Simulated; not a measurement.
## Geometry relaxation, with input and output: TiO (part 2 of 2)

Continued. System: TiO (6 atoms in the cell). Method: DFT PBE, scalar-relativistic, plane waves, PAW, no spin polarisation; cutoff 420 eV, 12×12×12 k-mesh, Gaussian smearing of 0.1 eV. The structure derives from a Materials Project entry.

Geometry of the input (Å; fractional positions):
```
4.9891  0.0000  0.0000
-2.4945  4.3207  0.0000
0.0000  0.0000  2.8733
Ti 0.6667  0.3333  0.5000
Ti 0.3333  0.6667  0.5000
Ti 0.0000  0.0000  0.0000
O  0.6056  0.6056  0.0000
O  0.3944  0.0000  0.0000
O  0.0000  0.3944  0.0000
```

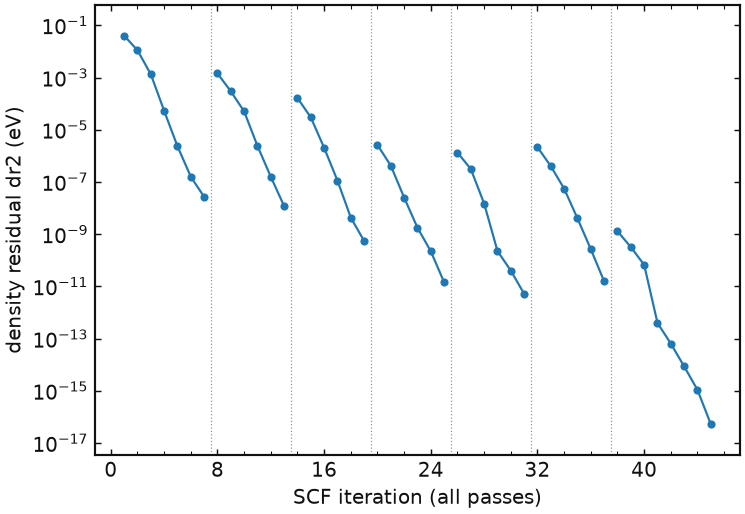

Convergence of the self-consistent field: density residual dr2 against the SCF iteration. The dotted lines part the SCF passes of the relaxation: geometry steps, rejected trials and re-solves on a re-selected basis. The 7 passes take 6 to 8 iterations each, 45 in all.

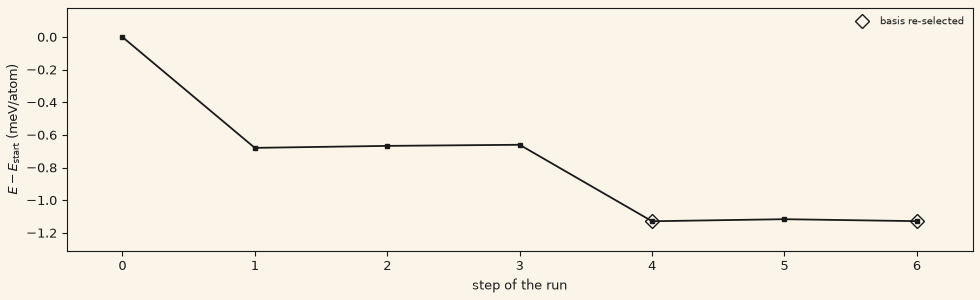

Progress of the relaxation, step by step (the first geometry is step 0 here and step 1 in the log).

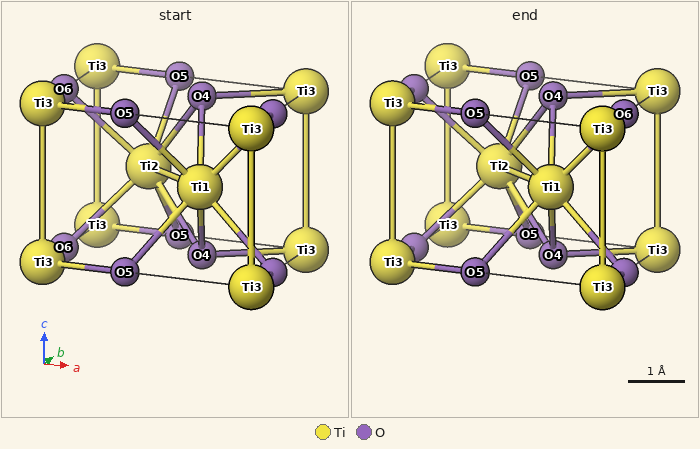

Before (left) and after (right) the relaxation, at one scale (ball-and-stick view of the cell of the calculation, seen slightly off an axis). The energy falls by 1.1 meV per atom in 4 geometry steps. Largest force component: 0.017 eV/Å at the start, 0.00033 eV/Å at the end. Pressure: 2.53 GPa at the start and 0.00 GPa at the end. The largest moves relative to the cell, 0.005 Å, are those of O4, O5 and O6. Ti stays in place. The drawn cell changes as follows: a = b 4.989 → 5.018 Å (+0.6 %), c 2.873 → 2.874 Å (0.0 %); the volume changes by +1.2 %. Distances before and after: Ti1–Ti2 2.880 → 2.897 Å, Ti1–O4 2.101 → 2.109 Å, Ti3–O4 1.968 → 1.974 Å. The space group stays P-62m (No. 189). The energy change given includes the shifts at the re-selections in mid-walk, which come without any move. A last SCF at the same geometry on a re-selected plane-wave basis shifts the energy by next to nothing (0.0 meV per atom). (Atoms are counted from 1 in the order of the input.)

```
basis re-selected at this cell: Δ(F+E_penalty+E_count) = -7.116e-5 eV, ΔP = +0.001 GPa vs the last step (what re-selecting the basis moved, of the pressure what is left beyond the Pulay correction that the steps carried, after the strain that the cell walked since its last selection, with what the two solves' SCF thresholds leave and, on support functions, any second-order correction that the steps lacked; it is no measure of the basis error at this ecutwfc). This SCF's stress stands 4.50e-3 GPa from its target on what of the cell is left free (relax.cell.stress_tol is 5.00e-2 GPa) and its largest allowed force component is 3.33e-4 eV/Å (relax.f_tol is 5.00e-3 eV/Å): within both
SCF converged after 8 iterations
Free energy (F): -9209.258407 eV
Harris-Foulkes:  -9209.258407 eV  (|F-HF|=1.82e-12)
Internal energy: -9209.254885 eV  (E = F + TS)
E sigma→0 (E₀):  -9209.256646 eV
Entropy (-TS):   -0.003522 eV (-0.587 meV/atom)
Fermi energy:    15.830388 eV
--- Per-component energies (eV) ---
  E_band       = -375.379583
  E_kinetic    = 1351.687297
  E_local      = -3034.030111  (includes V_loc(G=0)·N_el)
  E_nonlocal   = 166.101500
  E_hartree    = 1206.805355
  E_xc         = -517.578449
  E_vxc        = -653.811892  (∫ρ·V_xc dr)
  E_paw        = -3616.892471  (= ΣΔE_a)
  E_vpaw       = -618.944734  (= ΣTr[D̂ρ^β])
  E_aug_tail   = 0.007648  (compensation charges beyond the density's cutoff)
  E_ewald      = -4765.355653
  E_smearing   = -0.003522  (= −TS)
  E_closure    = -0.000000  (closes the sum)
  Σ components = -9209.258407   (vs F -9209.258407, Δ=0.00e0)
--- Forces (eV/Å), atoms counted from 1 ---
  atom   1  Ti    -0.00000000     0.00000000     0.00000000
  atom   2  Ti    -0.00000000    -0.00000000     0.00000000
  atom   3  Ti     0.00000000     0.00000000    -0.00000000
  atom   4  O     -0.00016650    -0.00028839     0.00000000
  atom   5  O      0.00033301     0.00000000     0.00000000
  atom   6  O     -0.00016650     0.00028839     0.00000000
  max |Σ_I F_I| component: 1.36e-16 eV/Å
--- Stress (GPa, compression-positive) ---
        0.004503       0.000000      -0.000000
        0.000000       0.004503       0.000000
       -0.000000       0.000000      -0.001746
  P = ⅓ Tr σ = 0.0024 GPa (0.024 kbar)
--- Band table (eV; the first three rows and the last of 133) ---
  k-point 0: bands = ["-42.4839", "-42.4099", "-41.9296", "-18.9338", "-18.9338", "-18.6523", "-18.6523", "-18.6387", "-18.5556", "-18.3447", "-18.3447", "-17.7777", "-6.1766", "-4.6987", "-4.6987", "6.6516", "8.2704", "8.2704", "9.2428", "9.2428", "9.3065", "9.9721", "9.9721", "10.3490", "12.4417", "14.9521", "14.9987", "14.9987", "16.1619", "16.1619", "16.5850", "16.5850", "16.8862"]
  k-point 1: bands = ["-42.4800", "-42.4064", "-41.9267", "-18.9247", "-18.9247", "-18.6799", "-18.6452", "-18.6452", "-18.5872", "-18.3452", "-18.3452", "-17.8042", "-6.1076", "-4.7113", "-4.7113", "6.7692", "8.2211", "8.2211", "9.1826", "9.1826", "9.3471", "9.9464", "9.9464", "9.9646", "12.8256", "14.9007", "14.9007", "15.1123", "16.3038", "16.3038", "16.6572", "16.6572", "16.9411"]
  k-point 2: bands = ["-42.4694", "-42.3970", "-41.9188", "-18.8997", "-18.8997", "-18.7909", "-18.6731", "-18.6253", "-18.6253", "-18.3473", "-18.3473", "-17.8760", "-5.9177", "-4.7464", "-4.7464", "7.0946", "8.0805", "8.0805", "9.0209", "9.0209", "9.0931", "9.5651", "9.8960", "9.8960", "13.6251", "14.7119", "14.7119", "15.5762", "16.5368", "16.5368", "16.7592", "16.7592", "17.0965"]
  k-point 132: bands = ["-42.3919", "-42.3919", "-41.8861", "-19.1389", "-19.1389", "-18.8405", "-18.6614", "-18.6614", "-18.4912", "-18.3566", "-18.3566", "-18.1499", "-5.0752", "-4.8814", "-4.8814", "7.5314", "7.5314", "7.8885", "7.8885", "8.1585", "8.3536", "8.9611", "10.1595", "10.1595", "14.3887", "14.3887", "14.4186", "17.0496", "17.0496", "17.1892", "17.1892", "17.2149", "17.4040"]
--- Relaxed structure (5 steps of the walk, 5 accepted, 2 SCFs on fresh bases) ---
  F+E_penalty+E_count = -9209.25840656 eV   max|allowed force component| = 3.330e-4 eV/Å   (the final SCF, on the basis selected at the relaxed cell)
  cell:  # Å, volume = 62.6682 Å³
    - [5.017638590761638, 0.0, 0.0]
    - [-2.508819295380819, 4.345402486608728, 0.0]
    - [0.0, 0.0, 2.874204507392031]
  atoms:
    - { symbol: Ti, position: [0.6666666666666666, 0.3333333333333333, 0.5000000000000001] }
    - { symbol: Ti, position: [0.3333333333333333, 0.6666666666666666, 0.5000000000000001] }
    - { symbol: Ti, position: [8.42357606539601e-20, 2.4047785602491656e-20, 0.0] }
    - { symbol: O, position: [0.6065794387181306, 0.6065794387181306, 0.0] }
    - { symbol: O, position: [0.3934205612818695, 2.404778560249175e-20, 0.0] }
    - { symbol: O, position: [0.0, 0.3934205612818695, 0.0] }
```

**Trajectory as extended XYZ (Å, eV, eV/Å), 7 frames, from step=1 to step=7**
```
6
Lattice="4.9891 0.0000 0.0000 -2.4945 4.3207 0.0000 0.0000 0.0000 2.8733" Properties=species:S:1:pos:R:3:forces:R:3 step=1 energy=-9209.25164 pressure_GPa=2.53
Ti    2.4945    1.4402    1.4367    0.0000   0.0000   0.0000
Ti    0.0000    2.8805    1.4367    0.0000   0.0000   0.0000
Ti    0.0000    0.0000    0.0000    0.0000   0.0000   0.0000
O     1.5106    2.6164    0.0000    0.0087   0.0151   0.0000
O     1.9679    0.0000    0.0000   -0.0174   0.0000   0.0000
O    -0.9839    1.7043    0.0000    0.0087  -0.0151   0.0000
6
Lattice="5.0161 0.0000 0.0000 -2.5081 4.3441 0.0000 0.0000 0.0000 2.8678" Properties=species:S:1:pos:R:3:forces:R:3 step=2 energy=-9209.25571 pressure_GPa=0.58
Ti    2.5081    1.4480    1.4339    0.0000   0.0000   0.0000
Ti    0.0000    2.8961    1.4339    0.0000   0.0000   0.0000
Ti    0.0000    0.0000    0.0000    0.0000   0.0000   0.0000
O     1.5217    2.6357    0.0000   -0.0061  -0.0106   0.0000
O     1.9727    0.0000    0.0000    0.0123   0.0000   0.0000
O    -0.9864    1.7084    0.0000   -0.0061   0.0106   0.0000
6
Lattice="5.0167 0.0000 0.0000 -2.5084 4.3446 0.0000 0.0000 0.0000 2.8737" Properties=species:S:1:pos:R:3:forces:R:3 step=3 energy=-9209.25564 pressure_GPa=0.04
Ti    2.5084    1.4482    1.4368    0.0000   0.0000   0.0000
Ti    0.0000    2.8964    1.4368    0.0000   0.0000   0.0000
Ti    0.0000    0.0000    0.0000    0.0000   0.0000   0.0000
O     1.5214    2.6352    0.0000    0.0004   0.0007   0.0000
O     1.9739    0.0000    0.0000   -0.0008   0.0000   0.0000
O    -0.9869    1.7094    0.0000    0.0004  -0.0007   0.0000
6
Lattice="5.0167 0.0000 0.0000 -2.5084 4.3446 0.0000 0.0000 0.0000 2.8743" Properties=species:S:1:pos:R:3:forces:R:3 step=4 energy=-9209.25560 pressure_GPa=-0.00
Ti    2.5084    1.4482    1.4371    0.0000   0.0000   0.0000
Ti    0.0000    2.8964    1.4371    0.0000   0.0000   0.0000
Ti    0.0000    0.0000    0.0000    0.0000   0.0000   0.0000
O     1.5214    2.6352    0.0000    0.0005   0.0008   0.0000
O     1.9739    0.0000    0.0000   -0.0010   0.0000   0.0000
O    -0.9869    1.7094    0.0000    0.0005  -0.0008   0.0000
6
Lattice="5.0167 0.0000 0.0000 -2.5084 4.3446 0.0000 0.0000 0.0000 2.8743" Properties=species:S:1:pos:R:3:forces:R:3 step=5 energy=-9209.25841 pressure_GPa=0.07
Ti    2.5084    1.4482    1.4371    0.0000   0.0000   0.0000
Ti    0.0000    2.8964    1.4371    0.0000   0.0000   0.0000
Ti    0.0000    0.0000    0.0000    0.0000   0.0000   0.0000
O     1.5214    2.6352    0.0000    0.0003   0.0006   0.0000
O     1.9739    0.0000    0.0000   -0.0007   0.0000   0.0000
O    -0.9869    1.7094    0.0000    0.0003  -0.0006   0.0000
6
Lattice="5.0176 0.0000 0.0000 -2.5088 4.3454 0.0000 0.0000 0.0000 2.8742" Properties=species:S:1:pos:R:3:forces:R:3 step=6 energy=-9209.25834 pressure_GPa=0.00
Ti    2.5088    1.4485    1.4371    0.0000   0.0000   0.0000
Ti    0.0000    2.8969    1.4371    0.0000   0.0000   0.0000
Ti    0.0000    0.0000    0.0000    0.0000   0.0000   0.0000
O     1.5218    2.6358    0.0000   -0.0002  -0.0003   0.0000
O     1.9740    0.0000    0.0000    0.0003   0.0000   0.0000
O    -0.9870    1.7096    0.0000   -0.0002   0.0003   0.0000
6
Lattice="5.0176 0.0000 0.0000 -2.5088 4.3454 0.0000 0.0000 0.0000 2.8742" Properties=species:S:1:pos:R:3:forces:R:3 step=7 energy=-9209.25841 pressure_GPa=0.00
Ti    2.5088    1.4485    1.4371    0.0000   0.0000   0.0000
Ti    0.0000    2.8969    1.4371    0.0000   0.0000   0.0000
Ti    0.0000    0.0000    0.0000    0.0000   0.0000   0.0000
O     1.5218    2.6358    0.0000   -0.0002  -0.0003   0.0000
O     1.9740    0.0000    0.0000    0.0003   0.0000   0.0000
O    -0.9870    1.7096    0.0000   -0.0002   0.0003   0.0000
```

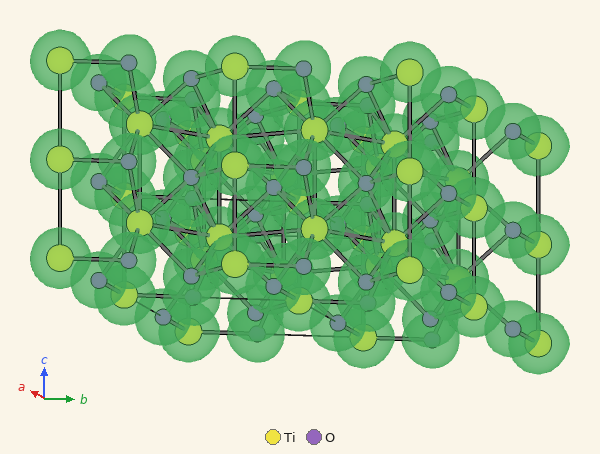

Isosurface of the valence pseudo-density at 0.8 e/Å³ (green), seen at an oblique angle. Sticks mark near contacts. The outline is the cell set on symmetry axes. At this value the density breaks into separate islands; it holds about 75 % of the electrons treated as valence (semicore included). It is pinched off along the Ti–O (1.97 Å), Ti–Ti (2.87 Å) and Ti–O (2.11 Å) contacts. On the grid the lowest density along these lines, outside the cores, is 0.67 e/Å³ (Ti–O, 1.97 Å), 0.19 e/Å³ (Ti–Ti, 2.87 Å) and 0.46 e/Å³ (Ti–O, 2.11 Å). In a PAW calculation such maps are meaningful between the atoms, not at the nuclei.

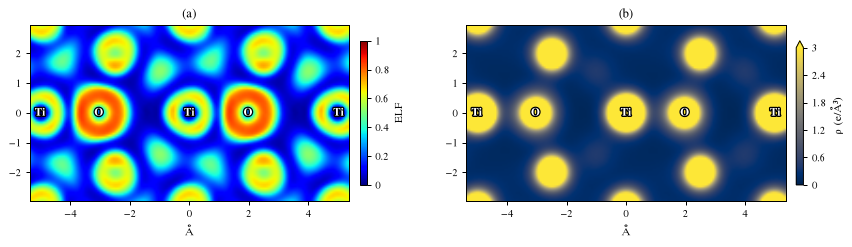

(a) ELF; (b) valence pseudo-density on the (101) plane of the conventional cell. Ti–O (1.97 Å): the density is about 0.67 e/Å³ at the midpoint; the ELF is about 0.20 at the midpoint; no shared pair; the contact is polar. Away from the nuclei the density in this plane falls to 0.09 e/Å³ at its lowest. The strong features right at Ti lie inside the PAW spheres (semicore, d or f shells) and say nothing about bonding.

**Results in brief**

- outcome: converged
- space group (tolerance 0.01 Å): P-62m (189)
- electrons treated: 54
- free energy: −9209.2584 eV
- Fermi energy: 15.830 eV
- gap on the k-point mesh: none (metallic)
- pressure: 0.00 GPa
- final volume: 62.67 Å³
- largest force (length of the vector) at the end: under 0.001 eV/Å
- final cell: a = 5.018 Å, b = 5.018 Å, c = 2.874 Å, α = 90.00°, β = 90.00°, γ = 120.00°
- wall time: 48 s (CPU time 96 s)
- peak memory: 0.53 GiB
